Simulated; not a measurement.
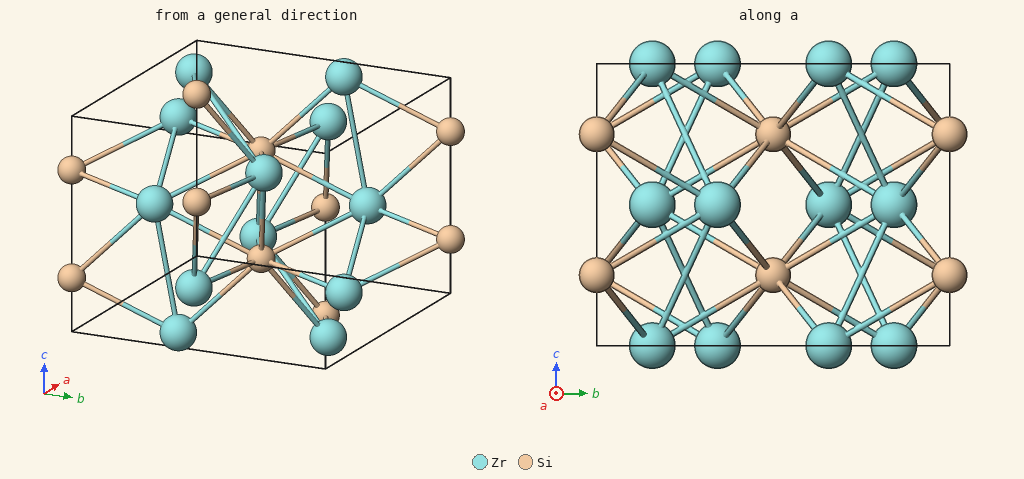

Ball-and-stick model, viewed from a general direction and along the a axis. The parallelepiped is the conventional unit cell.

Formula?

Answer. Zr2Si. The cell holds 8 Zr, 4 Si, counting shared atoms by their share.

Which of the Bravais lattices applies?

Answer. Body-centred tetragonal.

What space-group symmetry does the structure have?

Answer. I4/mcm (No. 140), with Zr on 8h and Si on 4a.

Provenance: a structure listed in the Materials Project, with elements exchanged, so it need not be a known form of the compound. Atoms and cell were optimised with the program, DFT r2SCAN, scalar-relativistic, plane waves, PAW.

The r2SCAN cell relaxation behind this (12 atoms in its input) took 46 s of wall time on 2 threads of Intel Xeon 6975P-C (Granite Rapids), with a peak memory of 1.4 GiB. The host was shared with other jobs. The program was a development build.
